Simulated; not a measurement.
**Two runs on Ge**

System: Ge (P6₃/mmc, 4 atoms in the cell).
Method of run 1: Kohn-Sham DFT of a periodic cell, PBEsol with D3(BJ), built-in PAW, no spin polarisation.

The structure derives from a Materials Project entry. Text and figures count atoms from 1; the logs count them from 0 in places.

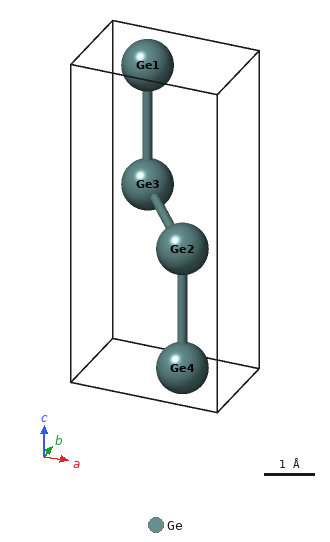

**Figure 1.** The starting structure (ball-and-stick view of the cell of the calculation, seen slightly off an axis; atoms are numbered from 1 in the order of the input). An atom can appear more than once, as a periodic image.

### The input, run 1
```yaml
crystal:
  lattice:
    - [3.9975858431, 0.0, 0.0]
    - [-1.9987929216, 3.462010894, 0.0]
    - [0.0, 0.0, 6.59937795]
  atoms:
    - { symbol: Ge, position: [0.3333333333, 0.6666666667, 0.93709875] }
    - { symbol: Ge, position: [0.6666666667, 0.3333333333, 0.43709875] }
    - { symbol: Ge, position: [0.3333333333, 0.6666666667, 0.56290125] }
    - { symbol: Ge, position: [0.6666666667, 0.3333333333, 0.06290125] }
hamiltonian:
  xc: pbesol
  pseudopotentials: { kind: paw }
  dispersion: d3bj
kpoints:
  mp_grid: { grid: [8, 8, 4] }
scf:
  occupations: { method: fermi_dirac, width: 0.05 }
output:
  forces: true
  stress: true
  eigenvalues: true
relax:
  f_tol: 0.01
  max_steps: 40
  cell: { stress_tol: 0.05 }
```

Launched with:
```bash
dft run input.yaml --threads 2 --pin off --max-ram 5632MiB --backend cpu --events-out ev --progress --plain --runs-dir out
```

Hardware: 2 threads of Arm Neoverse V1, 24 GiB of memory available, shared host.

### Output, shortened to warnings, some set-up lines, iterations and results (run 1)
```
Basis set: ecut = 420 eV, 1763 PW (Γ), exchange–correlation on 54×54×90 points (8 copies of the dense FFT grid, shifted against one another)
Symmetry: 24 space group operations
k-points: 30 of 256
Initial density: superposition of atomic densities (neutral atoms: chi_scale 0, normalization atom), corrected by the library's trained network
[...]
SCF iter   1: F=—  HF=-17015.005137 eV  |F-HF|=—  |Δ(HF+E_count)|=         —  Δρ=2.26e-3  dr2=5.36e-3  ethr=1.77e-3  ⟨swp⟩=6.0  Hψ=3876  notcnv=0
SCF iter   2: F=—  HF=-17015.001896 eV  |F-HF|=—  |Δ(HF+E_count)|=   3.24e-3  Δρ=1.63e-3  dr2=2.92e-3  ethr=9.58e-6  ⟨swp⟩=1.9  Hψ=1923  notcnv=0
SCF iter   3: F=—  HF=-17015.002036 eV  |F-HF|=—  |Δ(HF+E_count)|=   1.40e-4  Δρ=9.94e-4  dr2=4.04e-4  ethr=5.22e-6  ⟨swp⟩=2.0  Hψ=1835  notcnv=0
SCF iter   4: F=—  HF=-17015.001538 eV  |F-HF|=—  |Δ(HF+E_count)|=   4.98e-4  Δρ=2.83e-4  dr2=1.31e-4  ethr=7.21e-7  ⟨swp⟩=2.0  Hψ=1835  notcnv=0
SCF iter   5: F=—  HF=-17015.001575 eV  |F-HF|=—  |Δ(HF+E_count)|=   3.70e-5  Δρ=1.94e-4  dr2=2.96e-5  ethr=2.34e-7  ⟨swp⟩=3.0  Hψ=1844  notcnv=0
[... 34 lines ...]
SCF iter   3: F=—  HF=-17015.016784 eV  |F-HF|=—  |Δ(HF+E_count)|=  2.91e-10  Δρ=4.70e-7  dr2=1.48e-10  ethr=1.00e-12  ⟨swp⟩=2.0  Hψ=1652  notcnv=0
SCF iter   4: F=—  HF=-17015.016784 eV  |F-HF|=—  |Δ(HF+E_count)|=  2.11e-10  Δρ=3.73e-7  dr2=5.60e-11  ethr=1.00e-12  ⟨swp⟩=2.0  Hψ=1834  notcnv=0
SCF iter   5: F=-17015.016784 eV  HF=-17015.016784 eV  |F-HF|=2.91e-11  |Δ(HF+E_count)|=  4.37e-11  Δρ=1.83e-7  dr2=1.35e-11  ethr=1.00e-12  ⟨swp⟩=4.0  Hψ=2932  notcnv=0
SCF 6 converged in 5 iterations: F = -17015.016784 eV  dr2 = 1.35e-11
relax step   6: F+E_penalty+E_count = -17015.01678446 eV  Δ(F+E_penalty+E_count) = -4.851e-6 eV  max|allowed force component| = 1.110e-3 eV/Å  Δτ_max = 0.0000 Å  P = +0.004 …
basis re-selected at this cell: Δ(F+E_penalty+E_count) = -4.851e-6 eV, ΔP = +0.000 GPa vs the last step (what re-selecting the basis moved, of the pressure what is left beyond the Pulay correction that the steps carried, after the strain that the cell walked since its last selection, with what the …
SCF converged after 5 iterations
Free energy (F): -17015.016784 eV
Harris-Foulkes:  -17015.016784 eV  (|F-HF|=2.91e-11)
Internal energy: -17015.015580 eV  (E = F + TS)
E sigma→0 (E₀):  -17015.016182 eV
Entropy (-TS):   -0.001204 eV (-0.301 meV/atom)
Fermi energy:    8.817347 eV
--- Per-component energies (eV) ---
  E_band       = -592.407160
  E_kinetic    = 447.671704
  E_local      = -9846.615027  (includes V_loc(G=0)·N_el)
  E_nonlocal   = 1681.608336
  E_hartree    = 4319.714217
  E_xc         = -300.565594
  E_vxc        = -259.858922  (∫ρ·V_xc dr)
  E_paw        = -7917.250514  (= ΣΔE_a)
  E_vpaw       = -1254.643262  (= ΣTr[D̂ρ^β])
  E_aug_tail   = 0.001154  (compensation charges beyond the density's cutoff)
  E_ewald      = -5402.136329
  E_disp       = -1.115271  (pairwise vdW)
  E_core_change = 3.671745  (= ΣΔE_core)
  E_smearing   = -0.001204  (= −TS)
  E_closure    = 0.000000  (closes the sum)
  Σ components = -17015.016784   (vs F -17015.016784, Δ=0.00e0)
--- Forces (eV/Å), atoms counted from 1 ---
  atom   1  Ge     0.00000000    -0.00000000    -0.00110990
  atom   2  Ge     0.00000000     0.00000000    -0.00110990
  atom   3  Ge     0.00000000    -0.00000000     0.00110990
  atom   4  Ge     0.00000000     0.00000000     0.00110990
  max |Σ_I F_I| component: 5.55e-17 eV/Å
--- Stress (GPa, compression-positive) ---
       -0.001344      -0.000000       0.000000
        0.000000      -0.001344       0.000000
        0.000000       0.000000       0.014170
  P = ⅓ Tr σ = 0.0038 GPa (0.038 kbar)
--- Relaxed structure (4 steps of the walk, 4 accepted, 2 SCFs on fresh bases) ---
  F+E_penalty+E_count = -17015.01678446 eV   max|allowed force component| = 1.110e-3 eV/Å   (the final SCF, on the basis selected at the relaxed cell)
  cell:  # Å, volume = 88.7926 Å³
    - [3.9637305145091912, 2.862302608066458e-11, 0.0]
    - [-1.9818652572793838, 3.432691319306212, 0.0]
    - [0.0, 0.0, 6.525862369158042]
  atoms:
    - { symbol: Ge, position: [0.33333333333333326, 0.6666666666666665, 0.9372397361744746] }
[...]
```

The input of run 2 differs as follows (lines with − go, lines with + come):
```diff
-  dispersion: d3bj
+  dispersion: d4
+  write_density: true
+  write_potential: true
+  elf: true
+  volumetric_format: npy
```

Predict how the results change.

The total energies belong to different models, so their difference says nothing on which is more stable or more accurate. The volume per atom goes from 22.20 to 22.40 Å³. The SCF takes 23 iterations over all geometry steps against 32.

### Output, shortened to warnings, some set-up lines, iterations and results (run 2)
```
Basis set: ecut = 420 eV, 1763 PW (Γ), exchange–correlation on 54×54×90 points (8 copies of the dense FFT grid, shifted against one another)
Symmetry: 24 space group operations
k-points: 30 of 256
Initial density: superposition of atomic densities (neutral atoms: chi_scale 0, normalization atom), corrected by the library's trained network
[...]
SCF iter   1: F=—  HF=-17014.661289 eV  |F-HF|=—  |Δ(HF+E_count)|=         —  Δρ=2.26e-3  dr2=5.36e-3  ethr=1.77e-3  ⟨swp⟩=6.0  Hψ=3876  notcnv=0
SCF iter   2: F=—  HF=-17014.658048 eV  |F-HF|=—  |Δ(HF+E_count)|=   3.24e-3  Δρ=1.63e-3  dr2=2.92e-3  ethr=9.58e-6  ⟨swp⟩=1.9  Hψ=1923  notcnv=0
SCF iter   3: F=—  HF=-17014.658188 eV  |F-HF|=—  |Δ(HF+E_count)|=   1.40e-4  Δρ=9.94e-4  dr2=4.04e-4  ethr=5.22e-6  ⟨swp⟩=2.0  Hψ=1835  notcnv=0
SCF iter   4: F=—  HF=-17014.657690 eV  |F-HF|=—  |Δ(HF+E_count)|=   4.98e-4  Δρ=2.83e-4  dr2=1.31e-4  ethr=7.21e-7  ⟨swp⟩=2.0  Hψ=1835  notcnv=0
SCF iter   5: F=—  HF=-17014.657727 eV  |F-HF|=—  |Δ(HF+E_count)|=   3.70e-5  Δρ=1.94e-4  dr2=2.96e-5  ethr=2.34e-7  ⟨swp⟩=3.0  Hψ=1844  notcnv=0
[... 21 lines ...]
SCF iter   4: F=—  HF=-17014.664535 eV  |F-HF|=—  |Δ(HF+E_count)|=   3.76e-9  Δρ=7.21e-7  dr2=6.75e-10  ethr=7.41e-12  ⟨swp⟩=2.0  Hψ=1864  notcnv=0
SCF iter   5: F=—  HF=-17014.664535 eV  |F-HF|=—  |Δ(HF+E_count)|=   1.06e-9  Δρ=3.43e-7  dr2=6.22e-11  ethr=1.20e-12  ⟨swp⟩=2.0  Hψ=1864  notcnv=0
SCF iter   6: F=-17014.664535 eV  HF=-17014.664535 eV  |F-HF|=0.00e0  |Δ(HF+E_count)|=  2.91e-11  Δρ=3.53e-8  dr2=1.07e-12  ethr=1.00e-12  ⟨swp⟩=5.0  Hψ=4322  notcnv=0
SCF 4 converged in 6 iterations: F = -17014.664535 eV  dr2 = 1.07e-12
relax step   4: F+E_penalty+E_count = -17014.66453501 eV  Δ(F+E_penalty+E_count) = +2.600e-4 eV  max|allowed force component| = 4.925e-3 eV/Å  Δτ_max = 0.0000 Å  P = +0.021 …
basis re-selected at this cell: Δ(F+E_penalty+E_count) = +2.600e-4 eV, ΔP = +0.001 GPa vs the last step (what re-selecting the basis moved, of the pressure what is left beyond the Pulay correction that the steps carried, after the strain that the cell walked since its last selection, with what the …
SCF converged after 6 iterations
Free energy (F): -17014.664535 eV
Harris-Foulkes:  -17014.664535 eV  (|F-HF|=0.00e0)
Internal energy: -17014.663266 eV  (E = F + TS)
E sigma→0 (E₀):  -17014.663901 eV
Entropy (-TS):   -0.001269 eV (-0.317 meV/atom)
Fermi energy:    8.679890 eV
--- Per-component energies (eV) ---
  E_band       = -598.284942
  E_kinetic    = 447.142131
  E_local      = -9872.580357  (includes V_loc(G=0)·N_el)
  E_nonlocal   = 1681.325457
  E_hartree    = 4329.829134
  E_xc         = -300.300480
  E_vxc        = -259.508220  (∫ρ·V_xc dr)
  E_paw        = -7917.078718  (= ΣΔE_a)
  E_vpaw       = -1254.323416  (= ΣTr[D̂ρ^β])
  E_aug_tail   = 0.001285  (compensation charges beyond the density's cutoff)
  E_ewald      = -5385.918570
  E_disp       = -0.754894  (pairwise vdW)
  E_core_change = 3.671745  (= ΣΔE_core)
  E_smearing   = -0.001269  (= −TS)
  E_closure    = 0.000000  (closes the sum)
  Σ components = -17014.664535   (vs F -17014.664535, Δ=0.00e0)
--- Forces (eV/Å), atoms counted from 1 ---
  atom   1  Ge     0.00000000    -0.00000000     0.00492467
  atom   2  Ge     0.00000000     0.00000000     0.00492467
  atom   3  Ge     0.00000000    -0.00000000    -0.00492467
  atom   4  Ge    -0.00000000     0.00000000    -0.00492467
  max |Σ_I F_I| component: 4.63e-18 eV/Å
--- Stress (GPa, compression-positive) ---
        0.036020       0.000000      -0.000000
        0.000000       0.036020       0.000000
       -0.000000       0.000000      -0.009483
  P = ⅓ Tr σ = 0.0209 GPa (0.209 kbar)
--- Relaxed structure (3 steps of the walk, 3 accepted, 1 SCFs on fresh bases) ---
  F+E_penalty+E_count = -17014.66453501 eV   max|allowed force component| = 4.925e-3 eV/Å   (the final SCF, on the basis selected at the relaxed cell)
  cell:  # Å, volume = 89.5996 Å³
    - [3.9749108696607767, 2.8703762432051968e-11, 0.0]
    - [-1.9874554348552467, 3.4423737908907768, 0.0]
    - [0.0, 0.0, 6.5481825249743]
  atoms:
    - { symbol: Ge, position: [0.3333333333333333, 0.6666666666666664, 0.9371674469251065] }
[...]
```

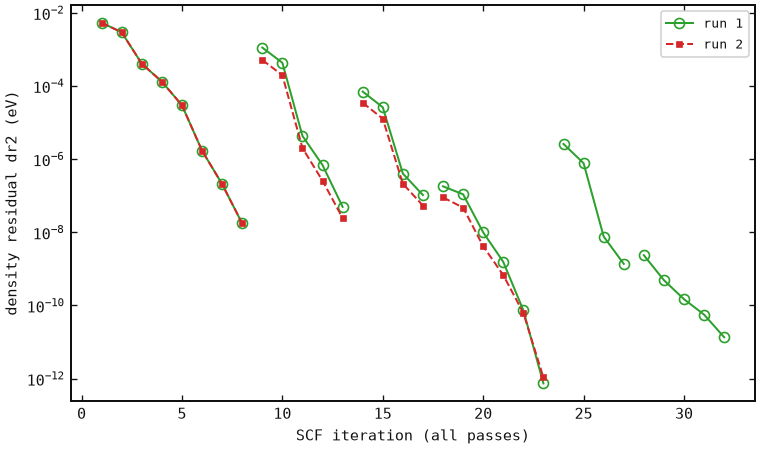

**Figure 2.** Convergence of the two runs: density residual dr2 against the SCF iteration. A break in a curve parts two SCF passes. Run 1 takes 32 iterations in all, and run 2 takes 23.

### The two runs side by side

| quantity | run 1 | run 2 |
| --- | --- | --- |
| outcome | converged | converged |
| free energy per atom (eV) | −4253.7542 | −4253.6661 |
| gap on the mesh (eV) | 0.00 | 0.00 |
| pressure (GPa) | 0.00 | 0.02 |
| volume per atom (Å³) | 22.20 | 22.40 |
| largest force (eV/Å) | 0.001 | 0.005 |
| SCF iterations | 32 | 23 |
| irreducible k-points | 30 | 30 |
| wall time (shared host) | 16 s | 12 s |
